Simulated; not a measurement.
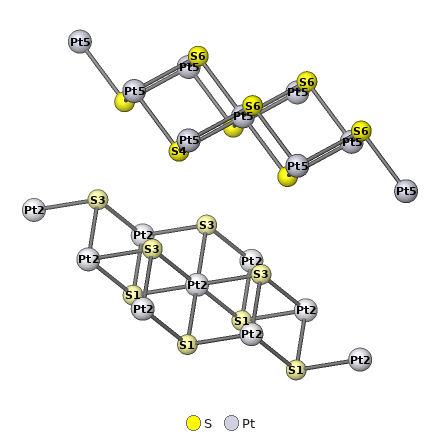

Two computed energy maps of cells of PtS₂. The picture above is the structure of the first map (first grid point; the lower layer is drawn fainter).

Map 1

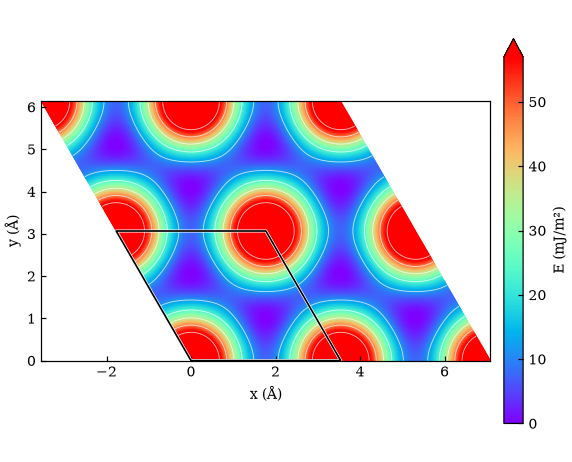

A bilayer of two PtS₂ sheets (1T type), the upper one turned by 180 degrees about the normal (6 atoms in the cell). The upper layer of a bilayer is slid over the lower one; relaxed at each slide: nothing; the origin of the map has S4 above S3; the distance between the facing planes is held at 3.44 Å. Places are given modulo a cell vector. The map is drawn in real space over the plane of the slide. The scan uses a 6 × 6 grid; 7 points were computed and 29 follow by symmetry. All energies are given in mJ/m² relative to the lowest grid point. At a held distance the lowest stacking need not be the one that binds best once the distance relaxes. This map comes from DFT PBE+D3(BJ), scalar-relativistic, plane waves, PAW. Settings: cutoff 420 eV, k-mesh 9×9×1, gaussian smearing 0.05 eV, no spin polarisation.

In the figure: a smooth colour map with a few white contour lines, the outline of one cell of the 2 × 2 shown, one colour for all values above the top of the scale. Between grid points the surface is interpolated.

Map 2

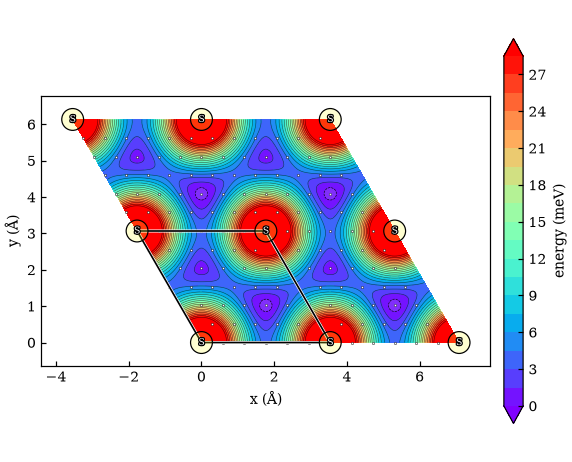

CO on a two-dimensional sheet of PtS₂ (1T type) (3 atoms of substrate and one adsorbate in a 1 × 1 cell). CO (O end down) is moved over the surface cell at a fixed height above a rigid substrate; the origin of the map has the adsorbate above S3; the height is held at 3.20 Å. Places are given modulo a cell vector. The map is drawn in real space over the plane of the surface. The scan uses a 6 × 6 grid; 10 points were computed and 26 follow by symmetry. Energies: meV, counted from the lowest grid point. With one adsorbate in each 1 × 1 cell, its nearest image is 3.5 Å away, so neighbouring adsorbates interact. At a fixed height the lowest place need not be the adsorption site. Theory: DFT PBE+D3(BJ), scalar-relativistic, plane waves, PAW. Settings: cutoff 420 eV, k-mesh 9×9×1, gaussian smearing 0.05 eV, no spin polarisation.

The picture shows filled contours, dots at the grid points, labelled circles for the atoms of the top layer and small ones for the second layer, the outline of one cell of the 2 × 2 shown, one colour for all values above the top of the scale. Between grid points the surface is interpolated.

Question: What does each map show?

Answer: Map 1: The lowest grid point is at (2/6, 4/6) of the cell vectors; the map holds 2 wells of about this depth. The highest grid point, (0/6, 0/6) of the cell vectors, lies 87 mJ/m² above the lowest. On the interpolated surface the easiest way out of the lowest well to a well of about the same depth near (4/6, 2/6) of the cell vectors passes a barrier of about 7.4 mJ/m². Facing atoms of the upper layer at the lowest point: S above S of a deeper plane, the Pt behind them above S; at the highest: S above S, the Pt behind them above Pt.
Map 2: The lowest grid point is at a threefold hollow over a second-layer Pt atom, (4/6, 2/6) of the cell vectors. There is a further well near a threefold hollow over a third-layer S atom, (2/6, 4/6) of the cell vectors (1.1 meV above the lowest at that grid point). The highest grid point, the top site over a surface S atom, (0/6, 0/6) of the cell vectors, lies 42.2 meV above the lowest. On the interpolated surface the easiest way out of the lowest well to the well at a threefold hollow over a third-layer S atom, (2/6, 4/6) of the cell vectors passes a barrier of about 4 meV.

PAW datasets: the set soft_1.

Of two timed runs behind this (inputs of 5 to 6 atoms), the shorter needed 2.1 min of wall time and the longer 6.2 min, on one thread of Arm Neoverse N1 or Intel Xeon 6975P-C (Granite Rapids). Launch command: `dft run input.yaml --threads 1 --pin off --max-ram 3072MiB --backend cpu --events-out ev --progress --plain --runs-dir out`. The hosts were shared, so the times are rough. The program was a development build.
